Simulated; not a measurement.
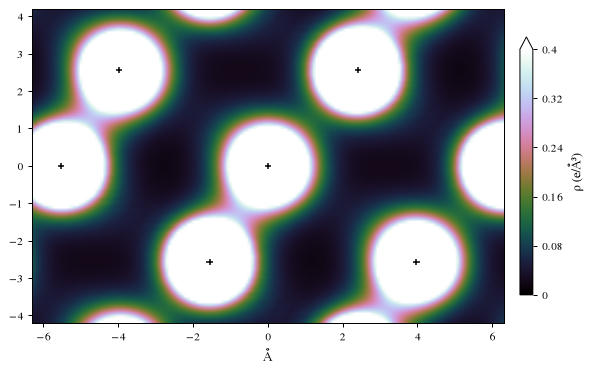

The valence electron density on a plane through atoms (crosses mark nuclei in the plane).

Computed with an electronic-structure code, DFT PBE+D3(BJ), scalar-relativistic, plane waves, PAW.

Candidates:
A. HgF2, a = 5.61 Å, b = 5.61 Å, c = 5.61 Å, α = 90.00°, β = 90.00°, γ = 90.00°. Space group Fm-3m.
B. C, a = 2.46 Å, b = 2.46 Å, c = 3.57 Å, α = 90.00°, β = 90.00°, γ = 120.00°. Space group P6/mmm; a cell that goes back to a database of computed crystals (as listed there, or changed since), not necessarily the ambient phase.
C. BiSb, a = 4.45 Å, b = 4.45 Å, c = 11.93 Å, α = 90.00°, β = 90.00°, γ = 120.00°. Space group R3m; a cell that goes back to a database of computed crystals (as listed there, or changed since), not necessarily the ambient phase.

**Which candidate gave the map?**

Candidate C: BiSb on the (110) plane of the conventional cell, which holds Sb and Bi. Bi–Sb (3.01 Å): the density is about 0.31 e/Å³ at the midpoint.

Time and hardware: 3 timed runs behind this (inputs of 2 to 3 atoms) needed 1.6 to 17 s of wall time each, on 1 to 4 threads of AMD EPYC 7B13 (Zen 3) or Arm Neoverse N1 (where recorded). Some hosts were shared with other jobs. The program was a development build.
